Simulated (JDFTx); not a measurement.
## A series of single points on SnSe

System: SnSe (2 atoms in the cell).
Method: Kohn-Sham DFT of a periodic cell, PBEsol, PseudoDojo-SR-PBEsol-0.4.1-standard, no spin polarisation (JDFTx 1.7.0 (patched build)).

The 7 runs differ only in the geometry, by an even scaling of the cell at fixed fractional positions. The structure derives from an entry of the Crystallography Open Database.

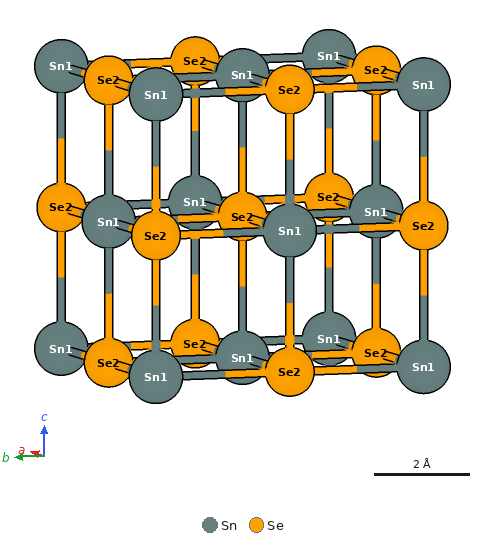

Figure 1. The structure of run 4 (ball-and-stick view of the cell 4 times as large as that of the calculation, set on its symmetry axes, seen at an oblique angle; atoms are numbered from 1 in the order of the input). An atom can appear more than once, as a periodic image.

## Input of run 4
```
lattice \
    0.0000000000     5.6880756351     5.6880756351 \
    5.6880756351     0.0000000000     5.6880756351 \
    5.6880756351     5.6880756351     0.0000000000
coords-type Lattice
ion Sn     0.0000000000     0.0000000000     0.0000000000 1
ion Se     0.5000000000     0.5000000000     0.5000000000 1

ion-species pseudo/Sn.upf
ion-species pseudo/Se.upf
elec-cutoff 43 344
elec-ex-corr gga-PBEsol
kpoint-folding 8 8 8
elec-smearing Fermi 0.0018374661
elec-n-bands 22
electronic-SCF nIterations 100 energyDiffThreshold 1e-09
electronic-minimize nIterations 30 energyDiffThreshold 1e-7
forces-output-coords Cartesian

dump-name run.$VAR
dump End Ecomponents EigStats BandEigs Kpoints Forces Stress ElecDensity Dtot KEdensity
```

Command:
```bash
jdftx -c 1 -i SnSe.in -o SnSe.out
```

Run 2 differs from it as follows:
```diff
-    0.0000000000     5.6880756351     5.6880756351 \
-    5.6880756351     0.0000000000     5.6880756351 \
-    5.6880756351     5.6880756351     0.0000000000
+    0.0000000000     5.6112003244     5.6112003244 \
+    5.6112003244     0.0000000000     5.6112003244 \
+    5.6112003244     5.6112003244     0.0000000000
```

## Results, with one run withheld

| run | volume per atom (Å³) | free energy per atom, from the lowest run given (meV) | pressure (GPa) | gap on the mesh (eV) |
| --- | --- | --- | --- | --- |
| 1 | 25.635 | 1.73 | 1.49 | 0.77 |
| 2 | 26.180 | ? | ? | ? |
| 3 | 26.725 | 0.00 | −0.90 | 0.72 |
| 4 | 27.271 | 4.81 | −1.91 | 0.64 |
| 5 | 27.816 | 12.88 | −2.82 | 0.56 |
| 6 | 28.362 | 23.85 | −3.63 | 0.48 |
| 7 | 28.907 | 37.45 | −4.36 | 0.40 |

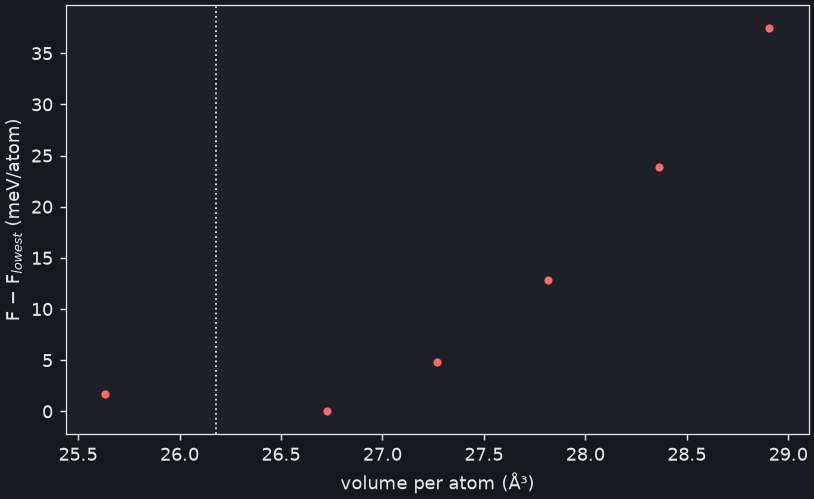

Figure 2. Free energy per atom of the runs given; the dotted line marks run 2.

What should run 2 give?

A cubic polynomial in V^(−2/3) (the Birch–Murnaghan form), fitted to the 6 runs given, misses them by at most 0.01 meV per atom. With x = V^(−2/3) − 0.10998 Å⁻², it reads F = 6.674 − 5044 x + 7.9989e+05 x² + 1.213e+06 x³ (meV per atom). At run 2 it gives −1.16 meV per atom, and the run itself gives −1.17. The slope of the fit gives a pressure −dF/dV of 0.23 GPa there, and the run prints 0.22 GPa. The fit has its minimum at 26.287 Å³ per atom, where V d²F/dV² gives 56.2 GPa: the bulk modulus at this level, since symmetry fixes the shape and the positions. The gap on the mesh goes, without turning, from 0.77 eV in run 1 to 0.40 eV in run 7; run 2 has 0.75 eV. These are gaps of this functional on this mesh, which can miss the band edges; they aren't the measured gap.

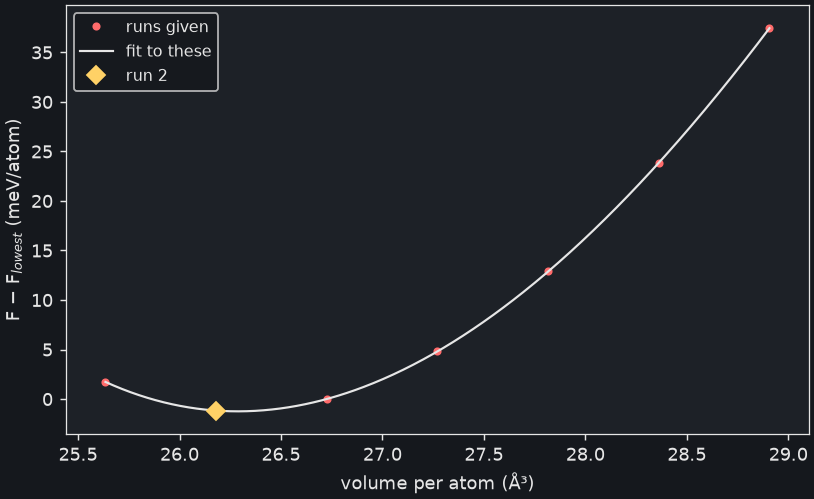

Figure 3. The fit and the withheld run.

## Some lines of the output (run 2)
```
[...]
unit cell volume = 353.344
     Etot =     -179.1461219245655911
        F =     -179.1461232391011720
	HOMO-LUMO gap: +0.027601
	Optical gap  : +0.030371 at state 4 ( [ +0.000000 +0.000000 +0.500000 ] spin 0 )
```

Run times: 7 timed runs behind this (PBEsol equation of state; inputs of 2 atoms) needed 2.7 to 3.3 min of wall time each (median 2.7 min), on one thread of Arm Neoverse V1. The hosts were shared with other jobs, which can slow a run.
